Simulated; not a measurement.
# BeS (F-43m): equation of state

How stiff is BeS in PBEsol, and what volume does it want? The cell is scaled to several volumes.

All numbers are computed with an electronic-structure code; they aren't measurements. Logs are shortened: lines on timing, memory, paths and dates and some standing lists are left out, and cuts for length are marked.

## (1) Starting point

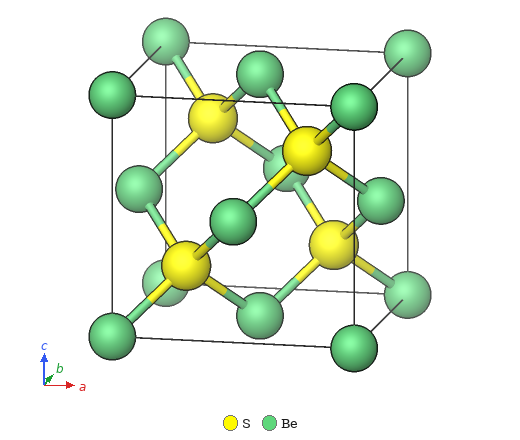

The structure, seen slightly off an axis (sulfur yellow, beryllium green).

## (2) Single point, PBEsol, 13.40 Å³/atom (volume scaled by 0.94)

input.yaml reads:

```yaml
crystal:
  lattice:
    - [0.0, 2.3754963136, 2.3754963136]
    - [2.3754963136, 0.0, 2.3754963136]
    - [2.3754963136, 2.3754963136, 0.0]
  atoms:
    - { symbol: S, position: [0.75, 0.75, 0.75] }
    - { symbol: Be, position: [0.0, 0.0, 0.0] }
hamiltonian:
  xc: pbesol
  pseudopotentials: { kind: paw }
kpoints:
  mp_grid: { grid: [9, 9, 9] }
scf:
  occupations: { method: fermi_dirac, width: 0.05 }
output:
  forces: true
  stress: true
  eigenvalues: true
```

Potentials or basis: built-in PAW.

Launch:

```
$ dft run input.yaml --threads 2 --pin off --max-ram 5632MiB --backend cpu --events-out ev --progress --plain --runs-dir out
```

Standard output:

```text
Warning: RAYON_NUM_THREADS=2 ignored (pool sized by the plan → 2); use --threads N
Engine: dft, x86_64-unknown-linux-gnu
Pseudopotentials: kind: paw
Pseudopotential: S, paw, valence charge 6, recommended cutoff 420 eV (normal), S.paw
Pseudopotential: Be, paw, valence charge 2, recommended cutoff 420 eV (normal), Be.paw
Functional definition: PBEsol
  exchange = pbesol_x
  correlation = pbesol_c
Crystal: 2 atoms, lattice volume = 26.810 Å³
Basis set: ecut = 420 eV, 531 PW (Γ), exchange–correlation on 48×48×48 points (8 copies of the dense FFT grid, shifted against one another)
Bands: 8, of which v1, the nominal top of the filled ones, is band 4 counted from 1 (3 counted from 0)
Symmetry: 24 space group operations
Space group: F-43m (ITA 216), of the structure as read, at distance tolerance 3.0e-5 Å
k-points: 35 of 729 (time reversal used)
Non-local potential: S, projectors of the file, l = 0: 2, l = 1: 2, l = 2: 2
Non-local potential: Be, projectors of the file, l = 0: 2, l = 1: 2, l = 2: 1
PAW form: soft (Blöchl's): semilocal exchange-correlation on the pseudo side does not see the compensation charge
PAW frozen core: S, regenerated for the run's functional, and the local potential with it (the file was generated under x = pbe(κ = 0.804, μ = 0.2195149727645171), c = pbe(β = 0.06672455060314922))
PAW frozen core: Be, regenerated for the run's functional, and the local potential with it (the file was generated under x = pbe(κ = 0.804, μ = 0.2195149727645171), c = pbe(β = 0.06672455060314922))
PAW one-centre angular grid: S, 110 points (default); XC on 64 Gauss nodes
PAW one-centre angular grid: Be, 110 points (default); XC on 64 Gauss nodes
Initial density: superposition of atomic densities (neutral atoms: chi_scale 0, normalization atom), corrected by the library's trained network
Initial wavefunctions: pseudopotential atomic-orbital guess
Functional: x = pbesol(κ = 0.804, μ = 0.12345679012345678), c = pbesol(β = 0.046)
SCF iter   1: F=—  HF=-977.419272 eV  |F-HF|=—  |Δ(HF+E_count)|=         —  Δρ=3.77e-3  dr2=4.93e-3  ethr=1.77e-3  ⟨swp⟩=5.1  Hψ=2283  notcnv=0
preconditioner: auto → none  [insulator: Δε(μ)=2.840 eV  Ē_g=13.066 eV  σ=0.050 eV  W_gap=1.00  n_scr=0 (ndim 8)  ℏωp=20.3 eV  f_vac=0.000  D(μ)=0.00/eV (n_scr^D=0)  ε∞_Penn≈3.4]
SCF iter   2: F=—  HF=-977.417717 eV  |F-HF|=—  |Δ(HF+E_count)|=   1.56e-3  Δρ=1.30e-3  dr2=4.95e-4  ethr=6.16e-5  ⟨swp⟩=1.9  Hψ=649  notcnv=0
SCF iter   3: F=—  HF=-977.417783 eV  |F-HF|=—  |Δ(HF+E_count)|=   6.63e-5  Δρ=2.59e-4  dr2=1.10e-5  ethr=6.19e-6  ⟨swp⟩=2.0  Hψ=420  notcnv=0
SCF iter   4: F=—  HF=-977.417814 eV  |F-HF|=—  |Δ(HF+E_count)|=   3.08e-5  Δρ=3.44e-5  dr2=2.70e-7  ethr=1.38e-7  ⟨swp⟩=2.0  Hψ=394  notcnv=0
SCF iter   5: F=—  HF=-977.417814 eV  |F-HF|=—  |Δ(HF+E_count)|=   1.67e-7  Δρ=3.38e-5  dr2=3.98e-7  ethr=3.38e-9  ⟨swp⟩=2.0  Hψ=420  notcnv=0
SCF iter   6: F=-977.417814 eV  HF=-977.417814 eV  |F-HF|=5.12e-12  |Δ(HF+E_count)|=   1.44e-7  Δρ=8.41e-7  dr2=1.51e-10  ethr=1.25e-9  ⟨swp⟩=2.9  Hψ=994  notcnv=0
SCF 1 converged in 6 iterations: F = -977.417814 eV  dr2 = 1.51e-10
SCF converged after 6 iterations
Free energy (F): -977.417814 eV
Harris-Foulkes:  -977.417814 eV  (|F-HF|=5.12e-12)
Internal energy: -977.417814 eV  (E = F + TS)
E sigma→0 (E₀):  -977.417814 eV
Fermi energy:    7.465642 eV
--- Per-component energies (eV) ---
  E_band       = 5.048891
  E_kinetic    = 129.975416
  E_local      = -108.258879  (includes V_loc(G=0)·N_el)
  E_nonlocal   = 33.177075
  E_hartree    = 33.141109
  E_xc         = -116.848202
  E_vxc        = -109.652803  (∫ρ·V_xc dr)
  E_paw        = -641.586538  (= ΣΔE_a)
  E_vpaw       = -6.474066  (= ΣTr[D̂ρ^β])
  E_aug_tail   = 0.000001  (compensation charges beyond the density's cutoff)
  E_ewald      = -307.089277
  E_core_change = 0.071481  (= ΣΔE_core)
  E_smearing   = -0.000000  (= −TS)
  E_closure    = -0.000000  (closes the sum)
  Σ components = -977.417814   (vs F -977.417814, Δ=0.00e0)
--- Forces (eV/Å), atoms counted from 1 ---
  atom   1  S     -0.00000000     0.00000000    -0.00000000
  atom   2  Be    -0.00000000     0.00000000    -0.00000000
  max |Σ_I F_I| component: 4.49e-16 eV/Å
--- Stress (GPa, compression-positive) ---
        5.863248      -0.000000      -0.000000
        0.000000       5.863248       0.000000
       -0.000000       0.000000       5.863248
  P = ⅓ Tr σ = 5.8632 GPa (58.632 kbar)
--- Band table (eV; the first three rows and the last of 35) ---
  k-point 0: bands = ["-8.1101", "6.0374", "6.0374", "6.0374", "11.5812", "11.5812", "11.5812", "12.2725"]
  k-point 1: bands = ["-7.9563", "4.9704", "5.8566", "5.8566", "11.6350", "11.8969", "11.8969", "13.2960"]
  k-point 2: bands = ["-7.5207", "2.9760", "5.4745", "5.4745", "11.6458", "12.4478", "12.4478", "15.2023"]
  k-point 34: bands = ["-5.6820", "1.2606", "1.9155", "2.6882", "12.1842", "13.4713", "14.5528", "16.1567"]
```

Wall time 0.32 s (2 threads of Intel Xeon 6975P-C (Granite Rapids), shared host); peak memory 0.33 GiB.

Results:

| Quantity | Value |
| --- | --- |
| Free energy | -977.4178 eV |
| Pressure | 5.9 GPa |
| Band gap on the k mesh | 2.88 eV, indirect (least direct gap 5.54 eV) |

Caveat: odd divisions of the mesh miss points on the zone boundary, where band edges often lie, so the gap on the mesh can be too wide; the PAW data sets come from PBE, with cores solved anew for the run's functional, which leaves a small shift of forces and pressure.

## (3) Single point, PBEsol, 13.69 Å³/atom (volume scaled by 0.96)

input.yaml: that of step 2 with these lines changed.

```diff
@@ -2,5 +2,5 @@
   lattice:
-    - [0.0, 2.3754963136, 2.3754963136]
-    - [2.3754963136, 0.0, 2.3754963136]
-    - [2.3754963136, 2.3754963136, 0.0]
+    - [0.0, 2.3922257121, 2.3922257121]
+    - [2.3922257121, 0.0, 2.3922257121]
+    - [2.3922257121, 2.3922257121, 0.0]
   atoms:
```

Potentials or basis: built-in PAW.

Launch:

```
$ dft run input.yaml --threads 2 --pin off --max-ram 5632MiB --backend cpu --events-out ev --progress --plain --runs-dir out
```

It took 0.34 s on 2 threads of Intel Xeon 6975P-C (Granite Rapids), shared host; peak memory 0.33 GiB.

It converged, with:

```yaml
Free_energy: -977.4343 eV
Pressure: 3.5 GPa
Band_gap_on_the_k_mesh: 2.93 eV, indirect (least direct gap 5.56 eV)
```

Caveat: odd divisions of the mesh miss points on the zone boundary, where band edges often lie, so the gap on the mesh can be too wide; the PAW data sets come from PBE, with cores solved anew for the run's functional, which leaves a small shift of forces and pressure.

## (4) Single point, PBEsol, 13.98 Å³/atom (volume scaled by 0.98)

input.yaml: that of step 3 with these lines changed.

```diff
@@ -2,5 +2,5 @@
   lattice:
-    - [0.0, 2.3922257121, 2.3922257121]
-    - [2.3922257121, 0.0, 2.3922257121]
-    - [2.3922257121, 2.3922257121, 0.0]
+    - [0.0, 2.4087243418, 2.4087243418]
+    - [2.4087243418, 0.0, 2.4087243418]
+    - [2.4087243418, 2.4087243418, 0.0]
   atoms:
@@ -19 +19,5 @@
   eigenvalues: true
+  write_density: true
+  write_potential: true
+  elf: true
+  volumetric_format: npy
```

Launch:

```
$ dft run input.yaml --threads 2 --pin off --max-ram 5632MiB --backend cpu --events-out ev --progress --plain --runs-dir out
```

It took 0.42 s on 2 threads of Intel Xeon 6975P-C (Granite Rapids), shared host; peak memory 0.31 GiB.

The run converged. Its results:

- Free energy: -977.4427 eV
- Pressure: 1.3 GPa
- Band gap on the k mesh: 2.98 eV, indirect (least direct gap 5.57 eV)

Caveat: odd divisions of the mesh miss points on the zone boundary, where band edges often lie, so the gap on the mesh can be too wide; the PAW data sets come from PBE, with cores solved anew for the run's functional, which leaves a small shift of forces and pressure.

## (5) Single point, PBEsol, 14.26 Å³/atom

input.yaml: that of step 4 with these lines changed.

```diff
@@ -2,5 +2,5 @@
   lattice:
-    - [0.0, 2.4087243418, 2.4087243418]
-    - [2.4087243418, 0.0, 2.4087243418]
-    - [2.4087243418, 2.4087243418, 0.0]
+    - [0.0, 2.425, 2.425]
+    - [2.425, 0.0, 2.425]
+    - [2.425, 2.425, 0.0]
   atoms:
```

Launch:

```
$ dft run input.yaml --threads 2 --pin off --max-ram 5632MiB --backend cpu --events-out ev --progress --plain --runs-dir out
```

Run time: 0.43 s. Hardware: 2 threads of Intel Xeon 6975P-C (Granite Rapids), shared host; peak memory 0.34 GiB.

Results (log left out):

```yaml
Free_energy: -977.4436 eV
Pressure: -0.7 GPa
Band_gap_on_the_k_mesh: 3.02 eV, indirect (least direct gap 5.58 eV)
```

Caveat: odd divisions of the mesh miss points on the zone boundary, where band edges often lie, so the gap on the mesh can be too wide; the PAW data sets come from PBE, with cores solved anew for the run's functional, which leaves a small shift of forces and pressure.

## (6) Single point, PBEsol, 14.55 Å³/atom (volume scaled by 1.02)

input.yaml: that of step 5 with these lines changed.

```diff
@@ -2,5 +2,5 @@
   lattice:
-    - [0.0, 2.425, 2.425]
-    - [2.425, 0.0, 2.425]
-    - [2.425, 2.425, 0.0]
+    - [0.0, 2.4410600707, 2.4410600707]
+    - [2.4410600707, 0.0, 2.4410600707]
+    - [2.4410600707, 2.4410600707, 0.0]
   atoms:
@@ -19,5 +19 @@
   eigenvalues: true
-  write_density: true
-  write_potential: true
-  elf: true
-  volumetric_format: npy
```

Potentials or basis: built-in PAW.

Launch:

```
$ dft run input.yaml --threads 2 --pin off --max-ram 5632MiB --backend cpu --events-out ev --progress --plain --runs-dir out
```

Wall time 0.33 s (2 threads of Intel Xeon 6975P-C (Granite Rapids), shared host); peak memory 0.34 GiB.

It converged, with:

```yaml
Free_energy: -977.4378 eV
Pressure: -2.5 GPa
Band_gap_on_the_k_mesh: 3.06 eV, indirect (least direct gap 5.54 eV)
```

Caveat: odd divisions of the mesh miss points on the zone boundary, where band edges often lie, so the gap on the mesh can be too wide; the PAW data sets come from PBE, with cores solved anew for the run's functional, which leaves a small shift of forces and pressure.

## (7) Single point, PBEsol, 14.83 Å³/atom (volume scaled by 1.04)

input.yaml: that of step 6 with these lines changed.

```diff
@@ -2,5 +2,5 @@
   lattice:
-    - [0.0, 2.4410600707, 2.4410600707]
-    - [2.4410600707, 0.0, 2.4410600707]
-    - [2.4410600707, 2.4410600707, 0.0]
+    - [0.0, 2.4569115543, 2.4569115543]
+    - [2.4569115543, 0.0, 2.4569115543]
+    - [2.4569115543, 2.4569115543, 0.0]
   atoms:
```

Launch:

```
$ dft run input.yaml --threads 2 --pin off --max-ram 5632MiB --backend cpu --events-out ev --progress --plain --runs-dir out
```

Wall time 0.34 s (2 threads of Intel Xeon 6975P-C (Granite Rapids), shared host); peak memory 0.34 GiB.

It converged, with:

```
Free energy            : -977.4259 eV
Pressure               : -4.2 GPa
Band gap on the k mesh : 3.10 eV, indirect (least direct gap 5.38 eV)
```

Caveat: odd divisions of the mesh miss points on the zone boundary, where band edges often lie, so the gap on the mesh can be too wide; the PAW data sets come from PBE, with cores solved anew for the run's functional, which leaves a small shift of forces and pressure.

## (8) Single point, PBEsol, 15.12 Å³/atom (volume scaled by 1.06)

input.yaml: that of step 7 with these lines changed.

```diff
@@ -2,5 +2,5 @@
   lattice:
-    - [0.0, 2.4569115543, 2.4569115543]
-    - [2.4569115543, 0.0, 2.4569115543]
-    - [2.4569115543, 2.4569115543, 0.0]
+    - [0.0, 2.4725610944, 2.4725610944]
+    - [2.4725610944, 0.0, 2.4725610944]
+    - [2.4725610944, 2.4725610944, 0.0]
   atoms:
```

Launch:

```
$ dft run input.yaml --threads 2 --pin off --max-ram 5632MiB --backend cpu --events-out ev --progress --plain --runs-dir out
```

Run time: 0.34 s. Hardware: 2 threads of Intel Xeon 6975P-C (Granite Rapids), shared host; peak memory 0.33 GiB.

Results (log left out):

```
Free energy            : -977.4084 eV
Pressure               : -5.6 GPa
Band gap on the k mesh : 3.14 eV, indirect (least direct gap 5.23 eV)
```

Caveat: odd divisions of the mesh miss points on the zone boundary, where band edges often lie, so the gap on the mesh can be too wide; the PAW data sets come from PBE, with cores solved anew for the run's functional, which leaves a small shift of forces and pressure.

## (9) Equation of state, PBEsol

Potentials or basis: built-in PAW.

This step only gathers the single runs of the series.

Results:

```
Equilibrium volume                      : 14.15 Å³/atom
Bulk modulus                            : 97 GPa
Pressure derivative of the bulk modulus : 3.8
```

Energy against volume, from the lowest point:
```csv
volume (Å³/atom),energy (meV/atom)
13.405,12.91
13.690,4.65
13.975,0.47
14.261,0.00
14.546,2.90
14.831,8.85
15.116,17.59
```

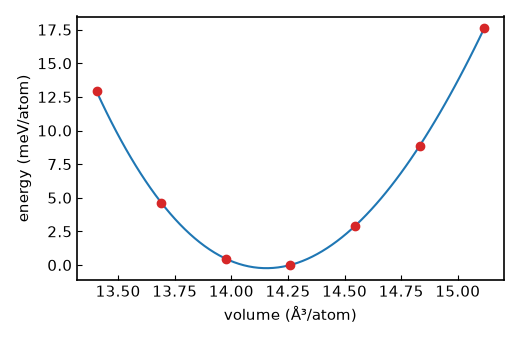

E(V) and its fit.
